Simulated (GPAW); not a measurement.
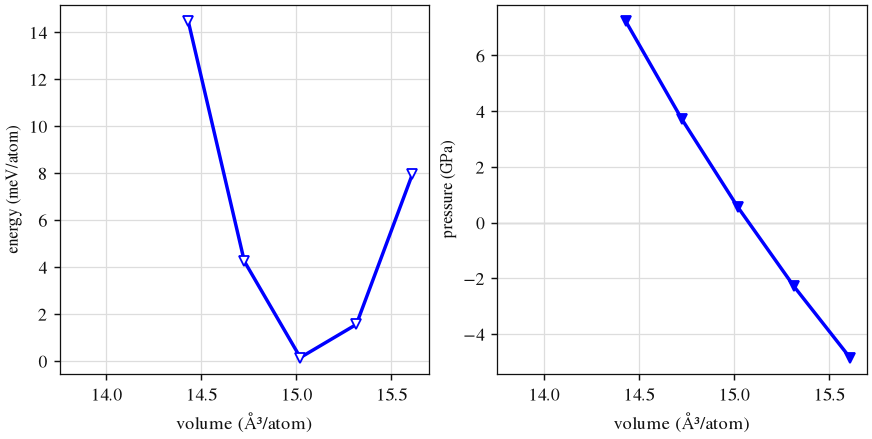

The picture above shows the energy and pressure against volume for BaZrO₃, space group Pm-3m (No. 221).

Cell as given: a = 4.191 Å, b = 4.191 Å, c = 4.191 Å, α = 90.00°, β = 90.00°, γ = 90.00°; 5 atoms.

Computed with GPAW 26.7.0: PAW DFT in plane waves, on a grid or in atomic orbitals, no spin polarisation; energies at scaled volumes of the given cell, shape and fractions fixed, counted from the fit's minimum, third-order Birch-Murnaghan fit. Level: PBE.

k mesh 6×6×6; occupations Fermi–Dirac; smearing width 0.05 eV; potentials GPAW PAW data sets (gpaw data 1.2.1); wave cutoff 800 eV; program settings basis pw.

The points at volume 13.84 Å³/atom and 14.14 Å³/atom are left out of the plot. What values does the calculation give there?

| volume (Å³/atom) | energy (meV/atom) | pressure (GPa) |
| --- | --- | --- |
| 13.84 | 56.07 | 15.47 |
| 14.14 | 31.49 | 11.13 |

Time and hardware: the PBE equation of state behind this (5 atoms in its input) took 4.9 min of wall time on one thread of Arm Neoverse V2. The host was shared with other jobs, which can slow a run.
